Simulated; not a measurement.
System: MoS₂, space group R3m (No. 160), 3 atoms in the primitive cell, relaxed with r2SCAN+rVV10; a = 3.175 Å, c = 18.582 Å (hexagonal axes). Starting point: PBE, built-in PAW set, no spin polarisation, no spin-orbit coupling, 6×6×6 k mesh, 420 eV cutoff, fixed occupations. Many-body step: G0W0 with empty bands 87, screening cutoff 80 eV and frequency treatment contour deformation.

In PBE the smallest gap over these k points is 0.95 eV, with direct gaps of 2.11 eV at Z, 2.44 eV at (0.00, 0.17, −0.17) and 2.81 eV at F.

Q: What does G0W0 give?

A: Over the k points that were corrected, the smallest gap goes from 0.95 eV in PBE (Z to (0.00, 0.17, −0.17)) to 1.25 eV in G0W0 (Z to (0.00, 0.17, −0.17)), a change of +0.30 eV (+31 %). Counted from the valence top, the lowest empty level moves by +0.42 eV at Z, +0.30 eV at (0.00, 0.17, −0.17) and +0.57 eV at F; over the 17 points that were corrected the shifts run from +0.30 to +0.57 eV: a spread of 0.27 eV on a mean of 0.42 eV, so one scissor shift doesn't describe this level. Only two empty levels a point were corrected, so a higher one could drop under them. The top filled level also moves against the valence top, by −0.23 eV at F. The quasiparticle weight (renormalisation factor) lies between 0.72 and 0.75 for the top filled and first empty levels.

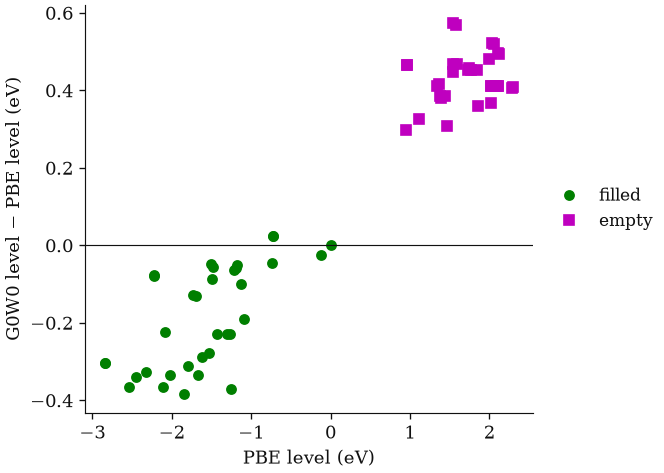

Change of each level from PBE to G0W0 against its PBE energy, both sets counted from their own valence top.

```csv
k point,PBE direct gap (eV),G0W0 direct gap (eV)
Z,2.11,2.53
"(0.00, 0.17, −0.17)",2.44,2.83
F,2.81,3.61
```

Spin-orbit coupling is left out, which matters for Mo. The k mesh is thin for GW. Bands, cutoffs and mesh are finite, so these values aren't at the basis limit.

Cost: the run behind this (3 atoms in its input) needed 4.9 min of wall time on 2 threads of Arm Neoverse V1, with a peak memory of 0.45 GiB. The command was `dft run input.yaml --threads 2 --pin off --max-ram 3686MiB --backend cpu --events-out ev --progress --plain --runs-dir out`. The host was shared, so the time is rough. The program was a development build.
